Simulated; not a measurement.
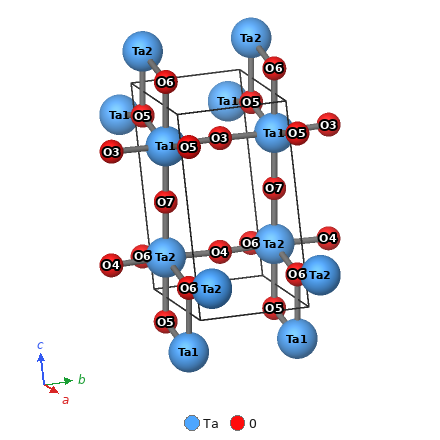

The system is Ta₂O₅ (P2/m, No. 10; 7 atoms in the cell); the picture shows the reference structure. The cell is strained homogeneously, by one strain along x and y and another along z, with fractional coordinates fixed. The first coordinate is: strain along x and y; the second: strain along z. The scan uses a 5 × 5 grid. Points are written as (first, second). All energies are given in meV/atom relative to the lowest grid point. Computed with DFT PBEsol, scalar-relativistic, plane waves, PAW. Settings: cutoff 420 eV, k-mesh 8×8×4 in the order of the run's cell vectors, gaussian smearing 0.05 eV, no spin polarisation.

Its coordinates:

```
CELL_PARAMETERS angstrom
3.83938 0.00000 -0.02739
0.00000 3.85982 0.00000
-1.86453 0.00000 6.51732
ATOMIC_POSITIONS crystal
Ta 0.64637 0.00000 0.79215
Ta 0.35363 0.00000 0.20785
O 0.65055 0.50000 0.79907
O 0.34945 0.50000 0.20093
O 0.18550 0.00000 0.87029
O 0.81450 0.00000 0.12971
O 0.50000 0.00000 0.50000
```

Range: strain along x and y from −3.0 to 3.0 %; strain along z from −3.0 to 3.0 %.

> What landscape does the calculation give?

The lowest grid point is at (0.0 %, 0.0 %). No other kind of well shows on this grid. The highest grid point, (−3.0 %, −3.0 %), lies 90 meV/atom above the lowest. Round the minimum the valley is somewhat tilted: raising strain along x and y shifts the best value of strain along z downwards (coupling k₁₂/√(k₁₁k₂₂) about 0.2). The gap on the k-mesh is 2.2 eV at the lowest point and runs from 1.9 to 2.4 eV over the map.

```
strain along z ↓, strain along x and y →  −3.0  −1.5  0.0  1.5  3.0
                                     3.0    62    26   18   35   74
                                     1.5    54    15    5   19   55
                                     0.0    55    13    0   12   45
                                    −1.5    67    21    5   14   45
                                    −3.0    90    42   23   29   56
```

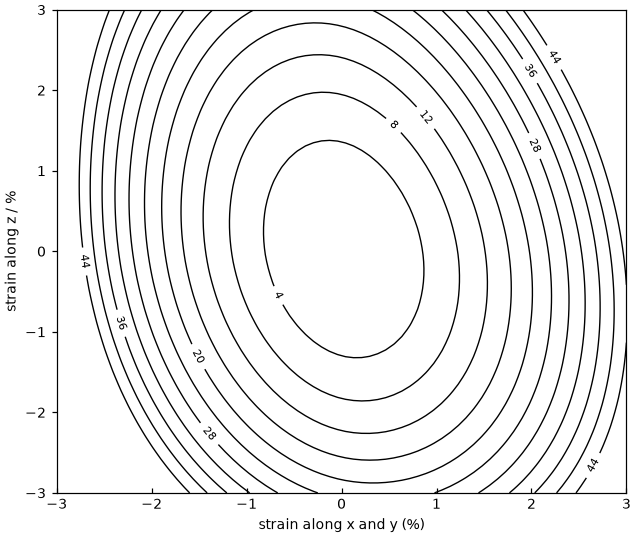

Drawn: contour lines labelled in meV/atom (none above 44). Between grid points the surface is interpolated.
